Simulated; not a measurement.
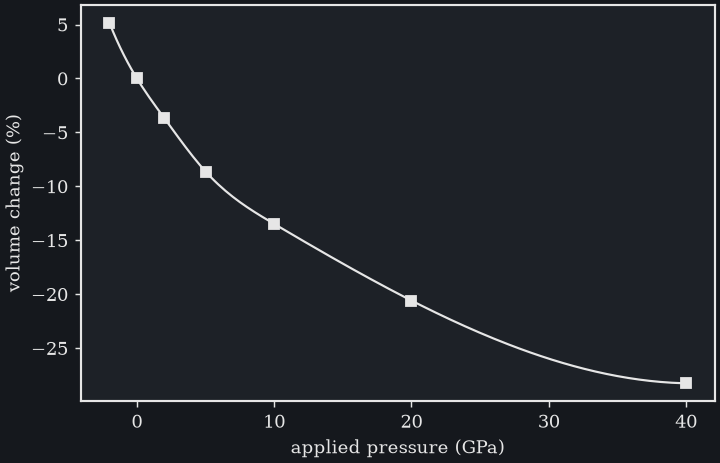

The picture above shows the volume change against applied pressure for Cd, space group P6_3/mmc (No. 194).

Starting cell:
```
CELL_PARAMETERS angstrom
2.96180 0.00000 0.00000
-1.48090 2.56500 0.00000
0.00000 0.00000 5.79700
ATOMIC_POSITIONS crystal
Cd 0.33333 0.66667 0.25000
Cd 0.66667 0.33333 0.75000
```

Method: volume, enthalpy and cell of a crystal along a series of hydrostatic pressures at zero temperature, keeping its symmetry; changes are against the given cell; the k mesh follows the cell and the gap; plane waves with PAW datasets, Γ-centred k mesh; energies extrapolated to zero smearing. Level: r2SCAN, no spin polarisation.

- wave cutoff: 500 eV
- occupations: Gaussian
- k mesh at zero pressure: 18×18×8
- smearing width at zero pressure: 0.1 eV

From this curve and the settings, what does the calculation give for the change of a, change of c and enthalpy change at the same points?

The change of a falls from 0.82 % at applied pressure −2 GPa to −5.24 % at 40 GPa. The change of c falls from 3.43 % at applied pressure −2 GPa to −20.12 % at 40 GPa. The enthalpy change rises from −0.28 eV/atom at applied pressure −2 GPa to 4.47 eV/atom at 40 GPa.

```tsv
applied pressure (GPa)	change of a (%)	change of c (%)	enthalpy change (eV/atom)
-2	0.82	3.43	-0.28
0	0.00	0.00	0.00
2	-0.68	-2.37	0.27
5	-0.76	-7.23	0.66
10	-2.02	-9.89	1.27
20	-2.38	-16.69	2.40
40	-5.24	-20.12	4.47
```

Time and hardware: 7 timed runs behind this (inputs of 2 atoms) took 86 s to 2.4 min of wall time each (median 89 s), on one thread of Arm Neoverse V2. For example: r2SCAN cell relaxation, 1.9 min. Launch command: `dft run input.yaml --threads 1 --pin off --max-ram 2560MiB --backend cpu --events-out ev --progress --plain --runs-dir out`. The hosts were shared, so the times are rough. The program was a development build.
